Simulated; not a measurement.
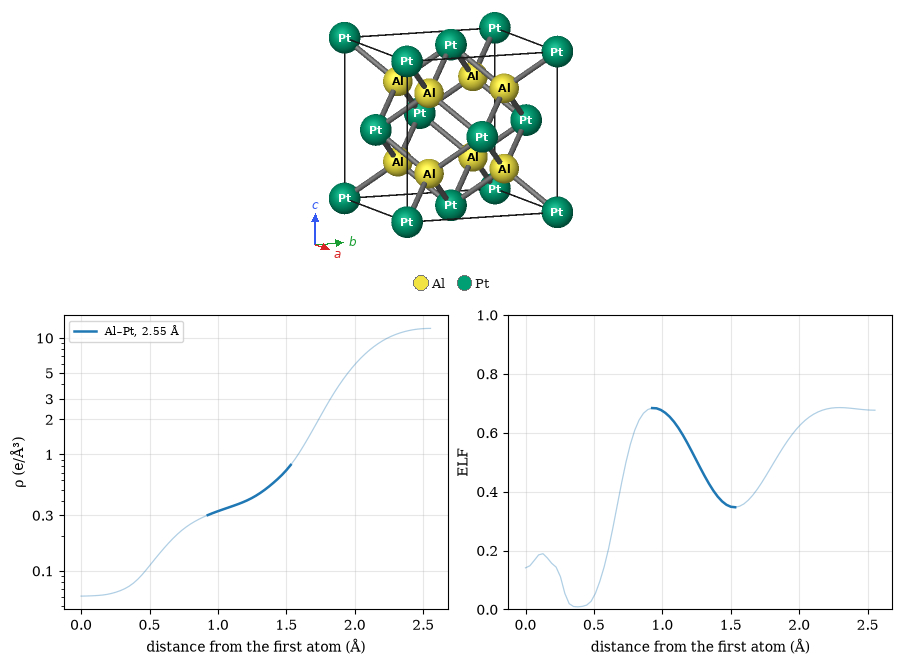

The picture shows: Al2Pt. Valence electron density and ELF along straight lines between neighbouring atoms. Thin, pale parts lie inside the atomic spheres. The structure is drawn too.

Space group Fm-3m.

Theory: DFT PBEsol, scalar-relativistic, plane waves, PAW.

The density is the valence pseudo-density of a PAW calculation; it isn't the true density close to the nuclei.

The calculation's input:

```
crystal:
  lattice:
    - [0.0, 2.955, 2.955]
    - [2.955, 0.0, 2.955]
    - [2.955, 2.955, 0.0]
  atoms:
    - { symbol: Al, position: [0.25, 0.25, 0.25] }
    - { symbol: Al, position: [0.75, 0.75, 0.75] }
    - { symbol: Pt, position: [0.0, 0.0, 0.0] }
basis:
  ecutwfc: 420
kpoints:
  mp_grid: { grid: [12, 12, 12] }
hamiltonian:
  xc: pbesol
scf:
  occupations: { method: gaussian, width: 0.1 }
output:
  forces: true
  stress: true
  eigenvalues: true
  write_density: true
  write_potential: true
  elf: true
  volumetric_format: npy
relax:
  adjacent_minimum: "off"
  f_tol: 0.005
  max_steps: 80
  cell: { stress_tol: 0.05 }
```

Launched as:

```sh
dft run input.yaml --threads 2 --pin off --max-ram 4096MiB --backend cpu --events-out ev --progress --plain --runs-dir out
```

Below, planes, directions and counts refer to the conventional cell (a = 5.90 Å, b = 5.90 Å, c = 5.90 Å, α = 90.00°, β = 90.00°, γ = 90.00°).

The fields are those of the relaxed geometry.

### What can be read from the curves?

Al–Pt (2.55 Å): ρ at the midpoint is about 0.44 e/Å³; the ELF is about 0.50 at the midpoint.

The PBEsol cell relaxation behind this (3 atoms in its input) took 2.9 s of wall time on 2 threads of AMD EPYC 9R45 (Zen 5), with a peak memory of 0.43 GiB. The host was shared, and the program was a development build.
